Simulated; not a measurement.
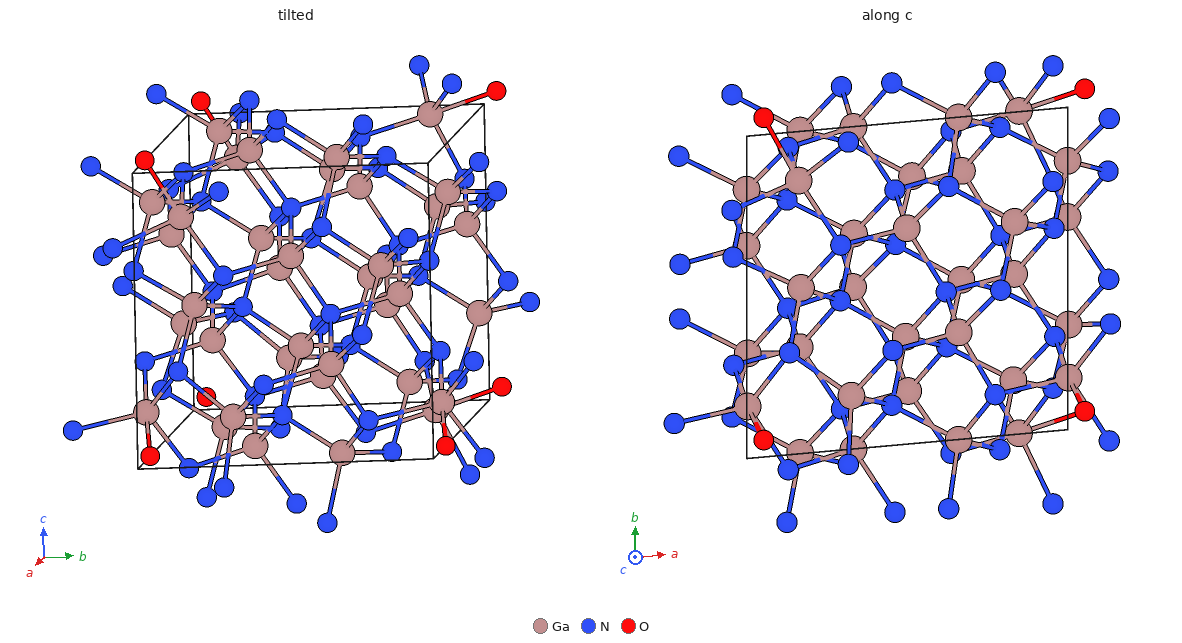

This ball-and-stick model is shown slightly off an axis and along the c axis. The wireframe shows the simulation cell. Some neighbours outside the box are added. Cell: a = 8.302 Å, b = 8.302 Å, c = 8.302 Å, α = 84.36°, β = 84.36°, γ = 84.36°.

Caption:

Chemical formula Ga₂₄N₂₄O. Space group R3 (No. 146), lattice rhombohedral (trigonal R). One cell contains 24 Ga, 24 N, 1 O, 49 atoms in all. Around each N lie four Ga in a distorted tetrahedral arrangement at about 1.9 to 2.1 Å. Each O has three Ga in a trigonal pyramidal arrangement at about 1.9 Å. Counting contacts within bonding distance, the coordination numbers are Ga 4 to 5 (mean 4.1). The bonds build a three-dimensional framework.

It goes back to a structure listed in the Materials Project, repeated into a supercell with a point defect put in. The atoms were relaxed in a fixed cell with DFT PBE, scalar-relativistic, plane waves, PAW.

Run time: the PBE relaxation behind this (49 atoms in its input) took 2.6 min (wall time) on 4 threads (processor not recorded). Command: `dft run input.yaml --threads 4 --pin off --max-ram 6144MiB --backend cpu --events-out ev --progress --plain --runs-dir out`. The program was a development build.
